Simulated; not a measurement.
# Band-structure calculation of BaNi2P2

- system: BaNi2P2 (5 atoms in the cell)
- method: DFT r2SCAN, scalar-relativistic, plane waves, PAW, no spin polarisation

The structure derives from a Materials Project entry.

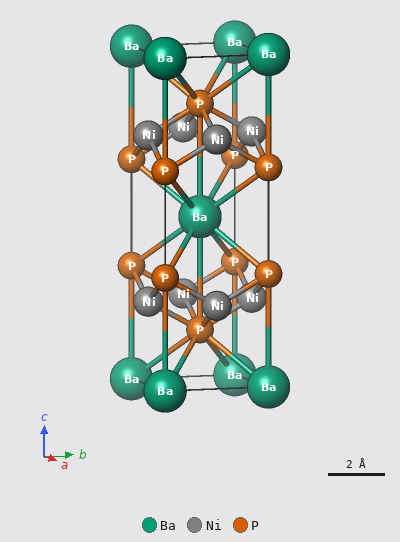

Figure 1. The structure (ball-and-stick view of the cell 2 times as large as that of the calculation, set on its symmetry axes, seen slightly off an axis).

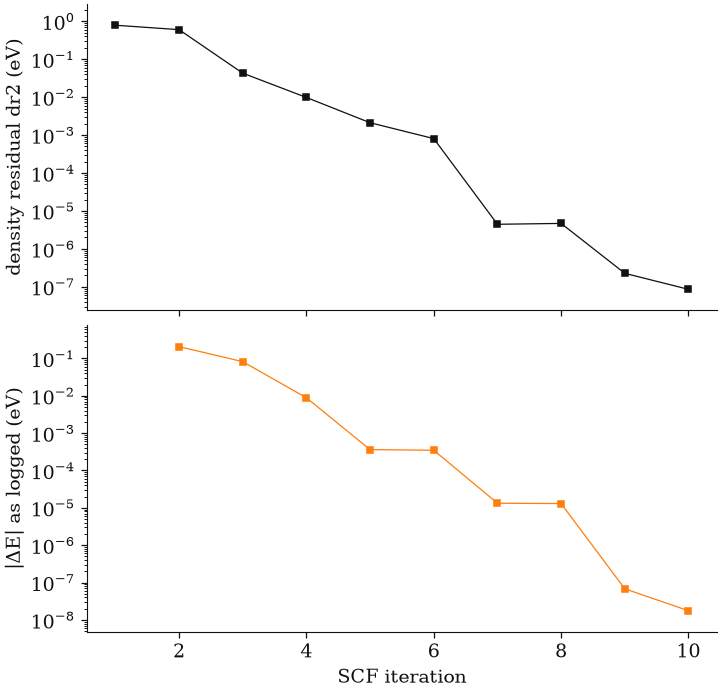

Figure 2. Convergence of the self-consistent field: density residual dr2 and size of the energy change against the SCF iteration. The residual falls almost steadily, with no more than small rises.

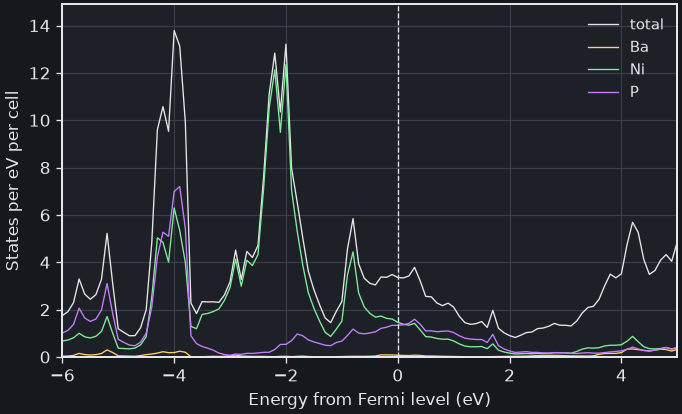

Figure 3. Density of states (projected on Löwdin-orthogonalised atomic shells), with energies from the Fermi level. There are states at the Fermi level: a metal at this level of theory.

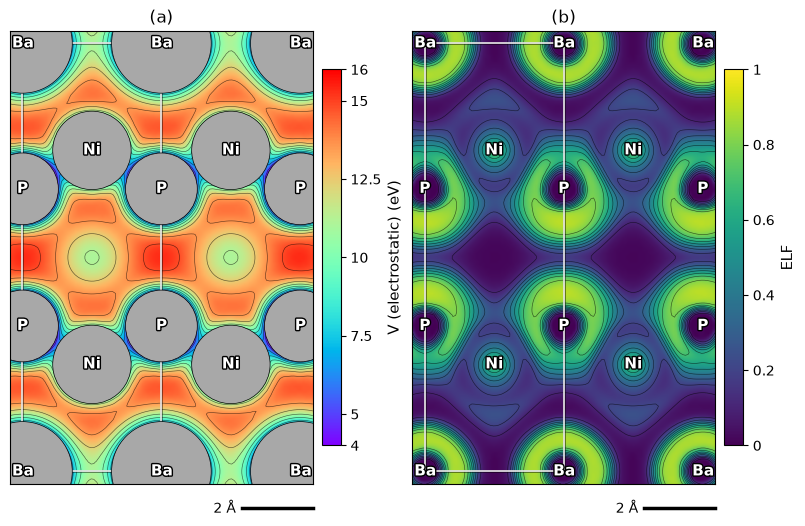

Figure 4. (a) electrostatic potential energy of an electron; (b) ELF on the (100) plane of the conventional cell. Grey discs, where drawn, cover atomic cores. The plane passes through Ba, Ni and P nuclei. Ni–P (2.23 Å): the ELF is about 0.50 at the midpoint. The strong features right at Ba and Ni lie inside the PAW spheres (semicore, d or f shells) and say nothing about bonding. Outside the cores the potential energy rises away from the atoms and is highest about 1.9 Å from the nearest atoms; outside the discs it spans about 11 eV, and its zero is arbitrary. In a PAW calculation such maps are meaningful between the atoms, not at the nuclei.

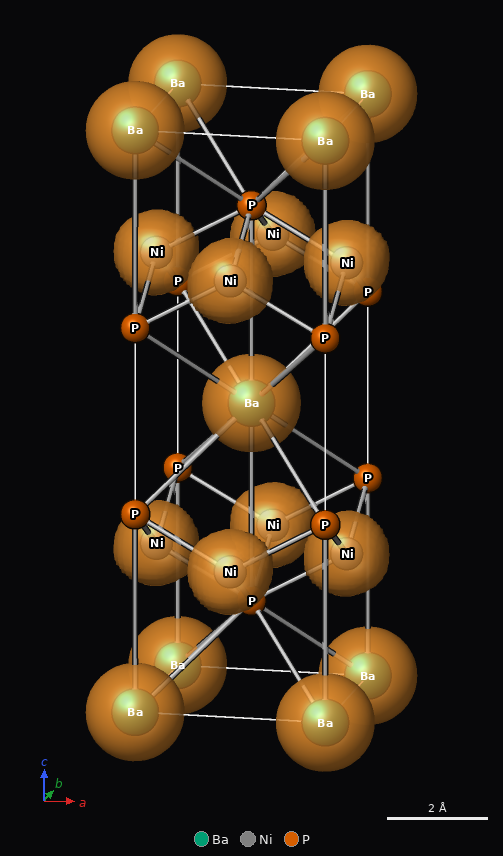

Figure 5. Isosurface of the valence charge density (pseudo) at 0.8 e/Å³ (orange), seen slightly off an axis. Sticks mark near contacts. The outline is the cell set on symmetry axes. At this value the density breaks into separate islands; it holds about 60 % of the electrons treated as valence (semicore included). It is pinched off along the Ni–P (2.23 Å) and Ba–P (3.37 Å) contacts. On the grid the lowest density along these lines, outside the cores, is 0.59 e/Å³ (Ni–P, 2.23 Å) and 0.12 e/Å³ (Ba–P, 3.37 Å).

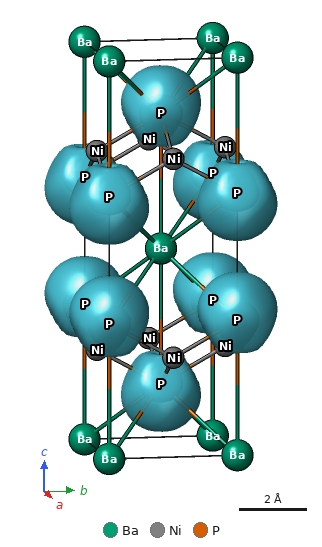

Figure 6. Isosurface of the electron localisation function at 0.65 (cyan), seen slightly off an axis. Core shells and regions of very low density are left out. Sticks mark near contacts. The outline is the cell set on symmetry axes. Values along some short contacts: Ni–P (2.23 Å): the ELF is about 0.50 at the midpoint. Ba–P (3.37 Å): the ELF peaks at about 0.80 in the valence shell of P, 0.9 Å from its nucleus, and drops to about 0.10 between the two atoms; a polar contact without a shared pair, in a metal.

The input and output of the run follow.

**Input**
```yaml
crystal:
  lattice:
    - [-1.9527330267, 1.9527330267, 6.0154298205]
    - [1.9527330267, -1.9527330267, 6.0154298205]
    - [1.9527330267, 1.9527330267, -6.0154298205]
  atoms:
    - { symbol: Ba, position: [0.0, 0.0, 0.0] }
    - { symbol: Ni, position: [0.75, 0.25, 0.5] }
    - { symbol: Ni, position: [0.25, 0.75, 0.5] }
    - { symbol: P, position: [0.660159943, 0.660159943, 0.0] }
    - { symbol: P, position: [0.339840057, 0.339840057, 0.0] }
basis:
  ecutwfc: 500
kpoints:
  mp_grid: { grid: [12, 12, 12] }
  band_path:
    path:
      - [[0.0, 0.0, 0.0], [0.0, 0.0, 0.5], [0.25, 0.25, 0.25], [0.0, 0.5, 0.0], [0.0, 0.0, 0.0], [0.5, 0.5, -0.5], [0.27634465, 0.72365535, -0.27634465]]
      - [[-0.27634465, 0.27634465, 0.27634465], [0.0, 0.0, 0.0]]
      - [[0.0, 0.0, 0.5], [-0.0526893, 0.0526893, 0.5]]
      - [[0.5, 0.5, -0.0526893], [0.5, 0.5, -0.5]]
    npoints: 14
hamiltonian:
  xc: r2scan
scf:
  occupations: { method: gaussian, width: 0.1 }
  n_extra_bands: 12
output:
  forces: true
  stress: true
  eigenvalues: true
  populations: true
  dos: { projected: true, de: 0.02, nscf_kmesh: { grid: [18, 18, 18] } }
  bader: true
  write_density: true
  write_potential: true
  elf: true
  volumetric_format: npy
```

Launch command:
```bash
dft run input.yaml --threads 2 --pin off --max-ram 5120MiB --backend cpu --events-out ev --progress --plain --runs-dir out
```

**What the program printed**
```
basis.fft_grid_basis auto: the FFT boxes are laid along the combinations [[1, -1, 0], [0, 1, 0], [1, 0, 1]] of the cell's own vectors, 5.523, 6.619 and 3.905 Å long. The dense box has 45×50×30 points. Along the cell's own vectors, as sized, it would have 50×50×50, 1.85 times as many. Of the 16 symmetry operations that the crystal satisfies within crystal.symmetry.tolerance (time reversal apart; of a slab, those that keep its plane) the dense box along the cell's own vectors carries 16, and the one as laid loses 14 of those. basis.fft_grid_basis: typed keeps the cell's own vectors: state it where this run's energies or levels are differenced outside the engine with another run's, or held beside a run that keeps those vectors. Those combinations have planes normal to reciprocal vector 3, as the cell's own vectors have. Each planar average written beside output.write_density, output.write_potential has a row for each plane of the box: 30. The volumetric files lie along those combinations, not along the cell's own vectors: a cube or XSF file states them, and fields.json those of NumPy files.
scf.n_extra_bands = 12 over 28 filled bands (N_el = 56.0): the run solves 40 bands
Engine: dft, aarch64-unknown-linux-gnu
Pseudopotentials: kind: paw
Pseudopotential: Ba, paw, valence charge 10, recommended cutoff 500 eV (meta_gga), Ba.paw
Pseudopotential: Ni, paw, valence charge 18, recommended cutoff 500 eV (meta_gga), Ni.paw
Pseudopotential: P, paw, valence charge 5, recommended cutoff 500 eV (meta_gga), P.paw
Functional definition: r2SCAN
  parameter k0 = 0.174
  parameter k1 = 0.065
  parameter a1 = 4.9479
  exchange = r2scan_x(k0 = k0, k1 = k1, a1 = a1)
  correlation = r2scan_c
Crystal: 5 atoms, lattice volume = 91.751 Å³
Basis set: ecut = 500 eV, 2325 PW (Γ), FFT grids on a1−a2, a2, a1+a3, exchange–correlation on 180×200×120 points (64 copies of the dense FFT grid, shifted against one another)
Bands: 40, of which v1, the nominal top of the filled ones, is band 28 counted from 1 (27 counted from 0)
Symmetry: 16 space group operations
Space group: I4/mmm (ITA 139), of the structure as read, at distance tolerance 4.5e-5 Å
k-points: 163 of 1728
Non-local potential: Ba, projectors of the file, l = 0: 3, l = 1: 2, l = 2: 2, l = 3: 2
Non-local potential: Ni, projectors of the file, l = 0: 3, l = 1: 2, l = 2: 3, l = 3: 1
Non-local potential: P, projectors of the file, l = 0: 2, l = 1: 2, l = 2: 2
PAW form: soft (Blöchl's): semilocal exchange-correlation on the pseudo side does not see the compensation charge
PAW frozen core: Ba, regenerated for the run's functional (the file was generated under x = pbe(κ = 0.804, μ = 0.2195149727645171), c = pbe(β = 0.06672455060314922))
PAW frozen core: Ni, regenerated for the run's functional (the file was generated under x = pbe(κ = 0.804, μ = 0.2195149727645171), c = pbe(β = 0.06672455060314922))
PAW frozen core: P, regenerated for the run's functional (the file was generated under x = pbe(κ = 0.804, μ = 0.2195149727645171), c = pbe(β = 0.06672455060314922))
PAW one-centre angular grid: Ba, 302 points (default); XC on 160 Gauss nodes
PAW one-centre angular grid: Ni, 590 points (default); XC on 160 Gauss nodes
PAW one-centre angular grid: P, 302 points (default); XC on 160 Gauss nodes
Initial density: superposition of atomic densities (neutral atoms: chi_scale 0, normalization atom), corrected by the library's trained network
Initial wavefunctions: pseudopotential atomic-orbital guess
Functional: x = r2scan, c = r2scan; τ floored in thin density (d = 2e-4 eV/Å³)
SCF iter   1: F=—  HF=-19177.686879 eV  |F-HF|=—  |Δ(HF+E_count)|=         —  Δρ=2.82e-2  dr2=7.83e-1  dr2_τ=1.12e-1  ethr=1.77e-3  ⟨swp⟩=9.1  Hψ=35579  notcnv=0  defer=418
preconditioner: auto → Kerker (q_TF=auto, 2.513 Å⁻¹)  [metal: Δε(μ)=0.000 eV  Ē_g=10.497 eV  σ=0.100 eV  W_gap=0.00  n_scr=32 (ndim 8)  ℏωp=23.9 eV  f_vac=0.000  D(μ)=3.30/eV (n_scr^D=32)]
SCF iter   2: F=—  HF=-19177.893784 eV  |F-HF|=—  |Δ(HF+E_count)|=   2.07e-1  Δρ=3.24e-2  dr2=5.99e-1  dr2_τ=5.18e-3  ethr=1.40e-3  ⟨swp⟩=2.9  Hψ=11634  notcnv=0  defer=840
SCF iter   3: F=—  HF=-19177.811768 eV  |F-HF|=—  |Δ(HF+E_count)|=   8.20e-2  Δρ=3.83e-3  dr2=4.27e-2  dr2_τ=2.23e-4  ethr=1.07e-3  ⟨swp⟩=2.0  Hψ=8230  notcnv=0  defer=840
SCF iter   4: F=—  HF=-19177.802918 eV  |F-HF|=—  |Δ(HF+E_count)|=   8.85e-3  Δρ=3.67e-3  dr2=9.78e-3  dr2_τ=8.53e-5  ethr=7.62e-5  ⟨swp⟩=2.5  Hψ=11359  notcnv=0  defer=846
SCF iter   5: F=—  HF=-19177.802556 eV  |F-HF|=—  |Δ(HF+E_count)|=   3.62e-4  Δρ=1.08e-3  dr2=2.11e-3  dr2_τ=4.17e-5  ethr=1.75e-5  ⟨swp⟩=2.4  Hψ=9166  notcnv=0  defer=846
SCF iter   6: F=—  HF=-19177.802208 eV  |F-HF|=—  |Δ(HF+E_count)|=   3.48e-4  Δρ=1.05e-3  dr2=8.06e-4  dr2_τ=4.56e-6  ethr=3.77e-6  ⟨swp⟩=2.0  Hψ=8566  notcnv=0  defer=846
SCF iter   7: F=—  HF=-19177.802195 eV  |F-HF|=—  |Δ(HF+E_count)|=   1.33e-5  Δρ=6.79e-5  dr2=4.45e-6  dr2_τ=2.59e-7  ethr=1.44e-6  ⟨swp⟩=1.7  Hψ=7133  notcnv=0  defer=846
SCF iter   8: F=—  HF=-19177.802208 eV  |F-HF|=—  |Δ(HF+E_count)|=   1.30e-5  Δρ=8.23e-5  dr2=4.69e-6  dr2_τ=1.96e-8  ethr=7.95e-9  ⟨swp⟩=2.6  Hψ=10586  notcnv=0  defer=846
SCF iter   9: F=—  HF=-19177.802208 eV  |F-HF|=—  |Δ(HF+E_count)|=   6.79e-8  Δρ=1.77e-5  dr2=2.27e-7  dr2_τ=1.49e-9  ethr=7.95e-9  ⟨swp⟩=1.4  Hψ=6201  notcnv=0  defer=846
SCF iter  10: F=-19177.802208 eV  HF=-19177.802208 eV  |F-HF|=7.68e-8  |Δ(HF+E_count)|=   1.76e-8  Δρ=1.03e-5  dr2=8.59e-8  dr2_τ=2.94e-10  ethr=1.79e-10  ⟨swp⟩=19.3  Hψ=64329  notcnv=0
SCF 1 converged in 10 iterations: F = -19177.802208 eV  dr2 = 8.59e-8
  greatest PAW one-centre occupation: 1.001 electrons in one spin orbital (limit 2), on the Ni atom at site 2 (counted from 0), in its partial waves of l = 1
NSCF: frozen V_eff on 130 k-points
NSCF: frozen V_eff on 480 k-points
SCF converged after 10 iterations
Free energy (F): -19177.802208 eV
Harris-Foulkes:  -19177.802208 eV  (|F-HF|=7.68e-8)
Internal energy: -19177.784922 eV  (E = F + TS)
E sigma→0 (E₀):  -19177.793565 eV
Entropy (-TS):   -0.017286 eV (-3.457 meV/atom)
Fermi energy:    11.894886 eV
--- Per-component energies (eV) ---
  E_band       = -827.162897
  E_kinetic    = 881.381580
  E_local      = -11748.723415  (includes V_loc(G=0)·N_el)
  E_nonlocal   = 1405.578535
  E_hartree    = 5149.890695
  E_xc         = -434.728838
  E_vxc        = -516.497905  (∫ρ·V_xc dr)
  E_paw        = -9695.353737  (= ΣΔE_a)
  E_vpaw       = -1179.328773  (= ΣTr[D̂ρ^β])
  E_aug_tail   = 0.000453  (compensation charges beyond the density's cutoff)
  E_vtau       = 30.685703  (kinetic-family band-sum trace: ∫τ·v_τ [+ j·A + Jᵃ·Aᵃ] dr)
  E_ewald      = -4735.118788
  E_core_change = -0.711406  (= ΣΔE_core)
  E_smearing   = -0.017286  (= −TS)
  E_closure    = 0.000000  (closes the sum)
  Σ components = -19177.802208   (vs F -19177.802208, Δ=0.00e0)
--- Forces (eV/Å), atoms counted from 1 ---
  atom   1  Ba    -0.00000000     0.00000000     0.00000000
  atom   2  Ni     0.00000000     0.00000000     0.00000000
  atom   3  Ni     0.00000000    -0.00000000     0.00000000
  atom   4  P     -0.00000000     0.00000000     0.00323415
  atom   5  P      0.00000000     0.00000000    -0.00323415
  max |Σ_I F_I| component: 3.04e-18 eV/Å
--- Stress (GPa, compression-positive) ---
       -0.035049       0.000000       0.000000
        0.000000      -0.035049      -0.000000
        0.000000      -0.000000      -0.012540
  P = ⅓ Tr σ = -0.0275 GPa (-0.275 kbar)
--- Band table (eV; the first three rows and the last of 163) ---
  k-point 0: bands = ["-95.3510", "-95.3456", "-54.3289", "-54.3289", "-54.2928", "-54.2928", "-54.2242", "-54.2171", "-16.9944", "-2.1437", "-1.5389", "-1.5389", "-1.2499", "1.3478", "6.4177", "7.5949", "7.6282", "7.6282", "7.9591", "7.9591", "8.2944", "9.7644", "10.0679", "10.1477", "10.5110", "10.5110", "10.6924", "12.4643", "13.7592", "13.7592", "14.5129", "14.9795", "16.0400", "16.1384", "16.2273", "17.2874", "17.2874", "17.6991", "19.5441", "19.5441"]
  k-point 1: bands = ["-95.3508", "-95.3458", "-54.3292", "-54.3263", "-54.2955", "-54.2925", "-54.2240", "-54.2174", "-16.9840", "-2.1023", "-1.7519", "-1.5923", "-0.9836", "1.2840", "6.5485", "7.4801", "7.6241", "7.6634", "7.7043", "8.0231", "8.3716", "9.7302", "10.0036", "10.1763", "10.2509", "10.4143", "10.8746", "12.4086", "13.2881", "13.9925", "14.2615", "15.4922", "16.0460", "16.3108", "16.6551", "17.1411", "17.6390", "17.7962", "19.1507", "19.1700"]
  k-point 2: bands = ["-95.3503", "-95.3463", "-54.3299", "-54.3190", "-54.3028", "-54.2919", "-54.2233", "-54.2180", "-16.9557", "-2.0049", "-1.9927", "-1.7342", "-0.5598", "1.1333", "6.6419", "7.0798", "7.3647", "7.7447", "7.7620", "8.1167", "8.5263", "9.6483", "9.8517", "10.0000", "10.1752", "10.1817", "10.9745", "12.2256", "12.6070", "13.8204", "14.6418", "15.9093", "16.4815", "16.6763", "16.8550", "16.9281", "17.2932", "17.8291", "18.9928", "19.2784"]
  k-point 162: bands = ["-95.3510", "-95.3456", "-54.3289", "-54.3289", "-54.2928", "-54.2928", "-54.2243", "-54.2171", "-16.9934", "-2.6243", "-1.5391", "-1.5391", "-0.1894", "0.7445", "6.6615", "7.4742", "7.4994", "7.4994", "8.0831", "8.0831", "8.2963", "9.6168", "10.0734", "10.6711", "10.6711", "10.6925", "11.2469", "11.4965", "12.7040", "13.5676", "13.5676", "14.5946", "16.1217", "16.9132", "17.5187", "17.5187", "17.6488", "18.1006", "18.1006", "18.1266"]
--- Löwdin populations: 5 sites ---
  site symbol       q [e]
     0     Ba      8.3655
     1     Ni     17.5332
     2     Ni     17.5332
     3      P      5.8021
     4      P      5.8021
  spilling = 0.017212 (of n_electrons = 56.000000)
--- Bader charges: 5 sites ---
  site symbol  charge [e]  shift [e]
     0     Ba      1.3133     0.0000
     1     Ni      0.1216     0.0047
     2     Ni      0.1216     0.0047
     3      P     -0.7782     0.0047
     4      P     -0.7782     0.0047
  estimated error of the sums over rays = 5.0e-4 e
```

**File bader_charges.tsv**
```
# site	symbol	x_ang	y_ang	z_ang	partial_charge_e	electrons	volume_ang3	relative_density_drop	shared_charge_e	partial_wave_shift_e
# quadrature_error_electrons = 5.0e-4
0	Ba	0.0000	0.0000	0.0000	1.31329	54.68671	25.20	-	1.31329	0.00000
1	Ni	0.0000	1.9527	3.0077	0.12158	27.87842	12.27	-	0.12158	0.00468
2	Ni	1.9527	0.0000	3.0077	0.12157	27.87843	12.27	-	0.12157	0.00468
3	P	0.0000	0.0000	7.9423	-0.77820	15.77820	21.01	-	-0.77820	0.00468
4	P	0.0000	0.0000	4.0886	-0.77823	15.77823	21.01	-	-0.77823	0.00468
```

**File populations.tsv**
```
# site	symbol	l	j	q
# orbitals = lowdin
# n_electrons = 56.000000
# spilling = 0.017212
0	Ba	0_5S	-	1.956348
0	Ba	0_6S	-	0.441393
0	Ba	1_5P	-	5.967737
1	Ni	0_3S	-	1.992389
1	Ni	0_4S	-	0.623381
1	Ni	1_3P	-	5.995440
1	Ni	2_3D	-	8.922008
2	Ni	0_3S	-	1.992389
2	Ni	0_4S	-	0.623381
2	Ni	1_3P	-	5.995440
2	Ni	2_3D	-	8.922008
3	P	0_3S	-	1.658969
3	P	1_3P	-	4.143130
4	P	0_3S	-	1.658969
4	P	1_3P	-	4.143130
```

**Key numbers**

| quantity | value |
| --- | --- |
| outcome | converged |
| space group (tolerance 0.01 Å) | I4/mmm (139) |
| electrons treated | 56 |
| free energy | −19177.8022 eV |
| Fermi energy | 11.895 eV |
| gap on the k-point mesh | none (metallic) |
| pressure | −0.03 GPa |
| largest force (length of the vector) | 0.003 eV/Å |
| hardware | 2 threads of Arm Neoverse V2, 24 GiB of memory available, shared host |
| wall time | 2.5 min (CPU time 5 min) |
| peak memory | 1.6 GiB |

**Remarks**

The run has no spin polarisation, so a magnetic state may lie lower.
